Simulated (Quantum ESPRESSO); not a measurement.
**Run report: Ge, band-structure run (part 2 of 2)**

The same run, continued: Ge (Fd-3m, 2 atoms in the cell); Kohn-Sham DFT of a periodic cell, EV93, PseudoDojo 0.4.1 SR PBE standard, no spin polarisation (Quantum ESPRESSO 7.5); cutoff 1061.24 eV, 8×8×8 k-mesh, fermi-dirac of 0.05 eV. The structure derives from an entry of the Crystallography Open Database.

Geometry of the input (Å; fractional positions):
```
0.0000  2.8289  2.8289
2.8289  0.0000  2.8289
2.8289  2.8289  0.0000
Ge 0.7500  0.7500  0.7500
Ge 0.5000  0.5000  0.5000
```

### What the program printed, continued
```
   -15.2237 -15.2206 -15.2206 -15.1791 -15.1636 -15.0185 -14.9844 -14.9762
   -14.9762 -14.9608  -2.1710   7.9324   9.3154   9.3154  12.3668  12.6678
    13.9908  13.9908  17.9637  19.2461  19.8046

          k = 0.2652 0.0884-0.0884 (  3563 PWs)   bands (ev):

   -15.2361 -15.2286 -15.2132 -15.1657 -15.1446 -15.0379 -14.9996 -14.9797
   -14.9626 -14.9509  -1.7420   6.1319   8.7420   8.7632  12.4212  13.0048
    14.8345  15.3563  17.9085  19.7985  20.3533

          k = 0.3536 0.1768-0.1768 (  3553 PWs)   bands (ev):

   -15.2463 -15.2360 -15.1993 -15.1512 -15.1334 -15.0464 -15.0145 -14.9947
   -14.9514 -14.9399  -1.0104   4.2001   8.1087   8.4457  12.1442  13.6970
    15.0568  16.3274  19.7924  20.2412  20.6824

          k =-0.2652-0.4419 0.4419 (  3552 PWs)   bands (ev):

   -15.2503 -15.2409 -15.1874 -15.1401 -15.1359 -15.0392 -15.0271 -15.0092
   -14.9441 -14.9351  -0.2881   2.8950   7.6662   8.4336  11.9261  14.0303
    14.8133  17.9507  20.0323  21.6979  21.8343

          k =-0.1768-0.3536 0.3536 (  3557 PWs)   bands (ev):

   -15.2479 -15.2435 -15.1854 -15.1466 -15.1345 -15.0353 -15.0218 -15.0158
   -14.9410 -14.9385  -0.4852   3.2144   7.5278   8.7201  11.9281  14.2965
    14.5054  18.1414  19.4578  20.0627  21.6627

          k =-0.0884-0.2652 0.2652 (  3560 PWs)   bands (ev):

   -15.2420 -15.2393 -15.1960 -15.1576 -15.1404 -15.0325 -15.0164 -14.9974
   -14.9502 -14.9432  -1.2841   4.8104   7.7632   9.2347  12.1075  14.0555
    14.4460  16.3653  18.0861  20.1579  20.9020

          k = 0.0000-0.1768 0.1768 (  3557 PWs)   bands (ev):

   -15.2346 -15.2269 -15.2098 -15.1692 -15.1578 -15.0177 -15.0070 -14.9789
   -14.9676 -14.9514  -1.9267   6.6769   8.5307   9.7680  12.1355  13.3866
    13.7805  15.1806  18.0298  19.2122  19.9511

          k = 0.3536 0.0000 0.0000 (  3543 PWs)   bands (ev):

   -15.2328 -15.2328 -15.2231 -15.1553 -15.1200 -15.0678 -15.0063 -14.9625
   -14.9575 -14.9575  -1.4263   5.5806   8.1811   8.1811  11.6627  13.3314
    16.0980  16.0980  17.7812  20.6078  21.5952

          k = 0.4419 0.0884-0.0884 (  3546 PWs)   bands (ev):

   -15.2469 -15.2392 -15.2049 -15.1387 -15.1011 -15.0870 -15.0230 -14.9837
   -14.9471 -14.9392  -0.7784   4.2196   7.4476   7.8353  11.9208  13.3034
    16.2687  16.7536  19.8171  21.4284  22.2361

          k =-0.1768-0.5303 0.5303 (  3560 PWs)   bands (ev):

   -15.2589 -15.2446 -15.1816 -15.1223 -15.1017 -15.0835 -15.0413 -15.0089
   -14.9390 -14.9256   0.0312   2.9265   6.6495   7.8153  12.0755  14.6842
    16.1223  16.5281  20.8008  21.7942  22.6307

          k =-0.0884-0.4419 0.4419 (  3556 PWs)   bands (ev):

   -15.2618 -15.2480 -15.1695 -15.1188 -15.1114 -15.0626 -15.0554 -15.0220
   -14.9351 -14.9226   0.1845   2.7220   6.2548   8.1221  12.2375  15.5728
    15.9638  17.3371  18.5473  19.4630  23.0021

          k = 0.0000-0.3536 0.3536 (  3555 PWs)   bands (ev):

   -15.2541 -15.2476 -15.1744 -15.1451 -15.1191 -15.0513 -15.0287 -15.0213
   -14.9364 -14.9323  -0.5717   3.7750   6.5292   8.6775  12.4779  15.0586
    15.7061  15.9831  18.1668  20.2889  22.8624

          k = 0.5303-0.0000 0.0000 (  3539 PWs)   bands (ev):

   -15.2436 -15.2436 -15.2045 -15.1209 -15.1203 -15.0705 -15.0396 -14.9847
   -14.9401 -14.9401  -0.2144   3.3783   7.4249   7.4249  11.3130  12.3043
    18.3601  18.3601  20.0010  21.9511  23.7327

          k =-0.0884-0.6187 0.6187 (  3541 PWs)   bands (ev):

   -15.2543 -15.2471 -15.1800 -15.1357 -15.1008 -15.0596 -15.0546 -15.0102
   -14.9347 -14.9284   0.6018   2.3339   6.7637   7.3370  11.6368  12.6203
    18.3900  18.6222  21.2864  22.2525  22.7563

          k = 0.0000-0.5303 0.5303 (  3536 PWs)   bands (ev):

   -15.2639 -15.2489 -15.1667 -15.1113 -15.0903 -15.0752 -15.0727 -15.0239
   -14.9329 -14.9193   0.9297   2.0052   6.0730   7.5900  11.8707  14.6528
    17.6605  17.7593  18.9342  20.2457  24.5728

          k =-0.7071 0.0000 0.0000 (  3540 PWs)   bands (ev):

   -15.2478 -15.2478 -15.1689 -15.1689 -15.0796 -15.0796 -15.0229 -15.0229
   -14.9332 -14.9332   1.4138   1.4138   7.1645   7.1645  11.5156  11.5156
    19.8480  19.8480  22.5368  22.5368  23.2432

          k = 0.3536 0.1768 0.0000 (  3553 PWs)   bands (ev):

   -15.2432 -15.2403 -15.2004 -15.1532 -15.1246 -15.0583 -15.0118 -14.9907
   -14.9489 -14.9427  -1.2059   4.9307   7.4687   8.5970  12.8866  13.2218
    15.2918  15.8798  18.5150  20.8924  21.4198

          k =-0.2652-0.4419 0.6187 (  3557 PWs)   bands (ev):

   -15.2541 -15.2467 -15.1800 -15.1389 -15.1130 -15.0666 -15.0274 -15.0132
   -14.9382 -14.9313  -0.4161   3.4905   6.8228   8.1395  12.9476  13.9182
    15.5196  16.5810  19.7727  20.5646  22.5438

          k =-0.1768-0.3536 0.5303 (  3548 PWs)   bands (ev):

   -15.2590 -15.2480 -15.1709 -15.1280 -15.1147 -15.0614 -15.0428 -15.0211
   -14.9359 -14.9255   0.1226   2.6875   6.6505   7.9317  12.8757  14.0195
    16.1066  17.5004  18.5803  21.9199  22.1486

          k =-0.1768-0.5303 0.7071 (  3544 PWs)   bands (ev):

   -15.2514 -15.2510 -15.1835 -15.1212 -15.1067 -15.0810 -15.0412 -15.0056
   -14.9331 -14.9326  -0.0501   3.1669   6.8345   7.3879  12.5039  13.1786
    16.1169  18.2343  20.6478  21.2506  23.2055

          k =-0.0884-0.4419 0.6187 (  3545 PWs)   bands (ev):

   -15.2622 -15.2533 -15.1593 -15.1091 -15.1023 -15.0781 -15.0613 -15.0290
   -14.9296 -14.9212   0.7071   2.2648   6.2570   7.2147  12.9069  14.7318
    15.7121  17.5391  19.4794  22.1130  22.7351

          k = 0.0000-0.3536 0.5303 (  3557 PWs)   bands (ev):

   -15.2625 -15.2529 -15.1598 -15.1163 -15.0912 -15.0864 -15.0566 -15.0289
   -14.9304 -14.9214   0.3846   2.6257   6.1217   7.5566  13.2060  15.0012
    15.6377  17.2168  18.8751  20.1322  24.4020

          k =-0.7071 0.1768-0.0000 (  3542 PWs)   bands (ev):

   -15.2551 -15.2551 -15.1509 -15.1509 -15.0810 -15.0810 -15.0382 -15.0382
   -14.9271 -14.9271   1.4551   1.4551   6.7841   6.7841  12.6022  12.6022
    18.0785  18.0785  21.6202  21.6202  23.3875

          k =-0.7071 0.3536 0.0000 (  3552 PWs)   bands (ev):

   -15.2609 -15.2609 -15.1290 -15.1290 -15.0859 -15.0859 -15.0546 -15.0546
   -14.9220 -14.9220   1.4983   1.4983   6.4717   6.4717  14.7471  14.7471
    15.4209  15.4209  21.5249  21.5249  23.4729

     the Fermi energy is    10.4105 ev

!    total energy              =    -359.80325817 Ry
     estimated scf accuracy    <          7.2E-11 Ry
     smearing contrib. (-TS)   =      -0.00000298 Ry
     internal energy E=F+TS    =    -359.80325519 Ry

     The total energy is F=E-TS. E is the sum of the following terms:
     one-electron contribution =    -184.02674823 Ry
     hartree contribution      =     111.85316505 Ry
     xc contribution           =     -90.12891381 Ry
     ewald contribution        =    -197.50075820 Ry

     convergence has been achieved in   8 iterations

     Forces acting on atoms (cartesian axes, Ry/au):

     atom    1 type  1   force =     0.00000000   -0.00000000    0.00000000
     atom    2 type  1   force =    -0.00000000    0.00000000   -0.00000000

     Total force =     0.000000     Total SCF correction =     0.000000

     Computing stress (Cartesian axis) and pressure

          total   stress  (Ry/bohr**3)                   (kbar)     P=      188.11
   0.00127877   0.00000000   0.00000000          188.11        0.00        0.00
   0.00000000   0.00127877   0.00000000            0.00      188.11        0.00
   0.00000000   0.00000000   0.00127877            0.00        0.00      188.11

=------------------------------------------------------------------------------=
   JOB DONE.
=------------------------------------------------------------------------------=
```

### File pp_density.out
```
This program is part of the open-source Quantum ESPRESSO suite
     for quantum simulation of materials; please cite
         "P. Giannozzi et al., J. Phys.:Condens. Matter 21 395502 (2009);
         "P. Giannozzi et al., J. Phys.:Condens. Matter 29 465901 (2017);
         "P. Giannozzi et al., J. Chem. Phys. 152 154105 (2020);
          URL
     in publications or presentations arising from this work. More details at

     ./tmp/pwscf.save/

     IMPORTANT: XC functional enforced from input :
     Exchange-correlation= EV93
                           (   1   4  25   0   0   0   0)
     Any further DFT definition will be discarded
     Please, verify this is what you really want

     G-vector sticks info
     --------------------
     sticks:   dense  smooth     PW     G-vecs:    dense   smooth      PW
     Sum        1237    1237    361                28475    28475    4573

     Using Slab Decomposition

     Calling punch_plot, plot_num =   0
     Writing data to file  density.dat
     Reading data from file  density.dat

     Writing data to be plotted to file density.cube
     Plot Type: 3D                     Output format: Gaussian cube

=------------------------------------------------------------------------------=
   JOB DONE.
=------------------------------------------------------------------------------=
```

### File pp_potential.out
```
This program is part of the open-source Quantum ESPRESSO suite
     for quantum simulation of materials; please cite
         "P. Giannozzi et al., J. Phys.:Condens. Matter 21 395502 (2009);
         "P. Giannozzi et al., J. Phys.:Condens. Matter 29 465901 (2017);
         "P. Giannozzi et al., J. Chem. Phys. 152 154105 (2020);
          URL
     in publications or presentations arising from this work. More details at

     ./tmp/pwscf.save/

     IMPORTANT: XC functional enforced from input :
     Exchange-correlation= EV93
                           (   1   4  25   0   0   0   0)
     Any further DFT definition will be discarded
     Please, verify this is what you really want

     G-vector sticks info
     --------------------
     sticks:   dense  smooth     PW     G-vecs:    dense   smooth      PW
     Sum        1237    1237    361                28475    28475    4573

     Using Slab Decomposition

     Calling punch_plot, plot_num =  11
     Writing data to file  potential.dat
     Reading data from file  potential.dat

     Writing data to be plotted to file potential.cube
     Plot Type: 3D                     Output format: Gaussian cube

=------------------------------------------------------------------------------=
   JOB DONE.
=------------------------------------------------------------------------------=
```

### File pp_elf.out
```
This program is part of the open-source Quantum ESPRESSO suite
     for quantum simulation of materials; please cite
         "P. Giannozzi et al., J. Phys.:Condens. Matter 21 395502 (2009);
         "P. Giannozzi et al., J. Phys.:Condens. Matter 29 465901 (2017);
         "P. Giannozzi et al., J. Chem. Phys. 152 154105 (2020);
          URL
     in publications or presentations arising from this work. More details at

     ./tmp/pwscf.save/

     IMPORTANT: XC functional enforced from input :
     Exchange-correlation= EV93
                           (   1   4  25   0   0   0   0)
     Any further DFT definition will be discarded
     Please, verify this is what you really want

     G-vector sticks info
     --------------------
     sticks:   dense  smooth     PW     G-vecs:    dense   smooth      PW
     Sum        1237    1237    361                28475    28475    4573

     Using Slab Decomposition

     Calling punch_plot, plot_num =   8
     Message from routine do_elf_kin:
     elf/kin + US not fully implemented
     Writing data to file  elf.dat
     Reading data from file  elf.dat

     Writing data to be plotted to file elf.cube
     Plot Type: 3D                     Output format: Gaussian cube

=------------------------------------------------------------------------------=
   JOB DONE.
=------------------------------------------------------------------------------=
```

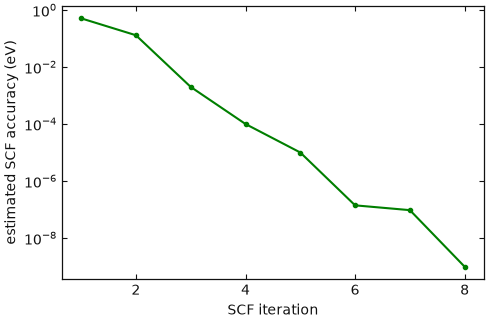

**Figure 1.** Convergence of the self-consistent field: estimated SCF accuracy against the iteration. The field takes 8 iterations in all.

### Summary

| quantity | value |
| --- | --- |
| outcome | converged |
| space group (tolerance 0.01 Å) | Fd-3m (227) |
| electrons treated | 28 |
| free energy | −4895.3727 eV |
| Fermi energy | 10.410 eV |
| gap on the k-point mesh | 0.46 eV |
| gap on the band path | 0.46 eV |
| pressure | 18.81 GPa |
| largest force (length of the vector) | under 0.001 eV/Å |
| hardware | 1 thread of AMD EPYC (Zen 3), 24 GiB of memory available, shared host |
| wall time | 66 s |
| peak memory | 0.11 GiB |

### Remarks

Further notes kept with the run: potentials made for another functional. Points of doubt noted for this run: potentials made for another functional. The cell is under a pressure of 18.8 GPa at this level, so it is not at its volume of zero pressure.
